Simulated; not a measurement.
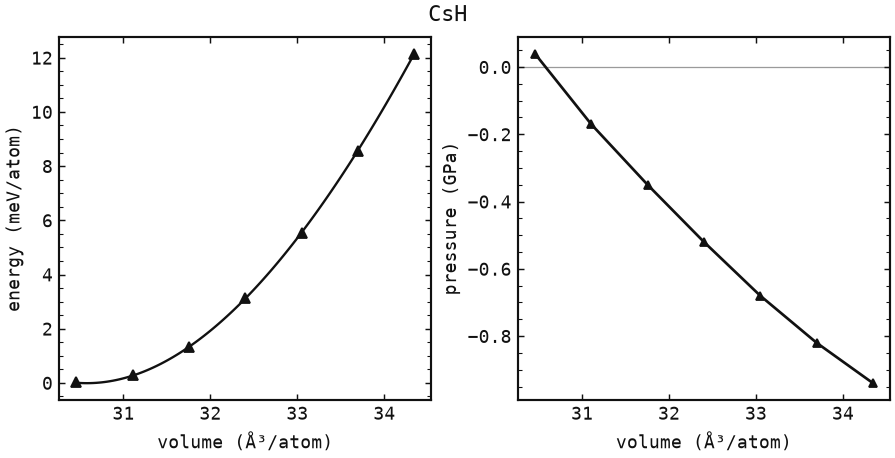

The plot gives the computed energy and pressure against volume for CsH, space group Fm-3m (No. 225).

Cell as given: a = 4.509 Å, b = 4.509 Å, c = 4.509 Å, α = 60.00°, β = 60.00°, γ = 60.00°; 2 atoms.

Method: plane-wave DFT, no spin polarisation; energies at scaled volumes of the given cell, shape and fractions fixed, counted from the fit's minimum, third-order Birch-Murnaghan fit. Level: PBEsol.

- k mesh: 7×7×7
- occupations: Fermi–Dirac
- smearing width: 0.05 eV
- potentials: built-in PAW
- wave cutoff: 420 eV
- density cutoff: 1680 eV

### Give the fitted equation-of-state parameters.

A third-order Birch–Murnaghan fit gives V0 = 30.58 Å³/atom, B0 = 10.1 GPa and B′ = 3.7.

### How does the pressure vary with volume?

It falls from 0.04 GPa at volume 30.46 Å³/atom to −0.94 GPa at 34.34 Å³/atom.

Run time: the PBEsol equation of state behind this (2 atoms in its input) took 4.9 s of wall time on 2 threads of Arm Neoverse V2. The host was shared, so the time is rough. The program was a development build.
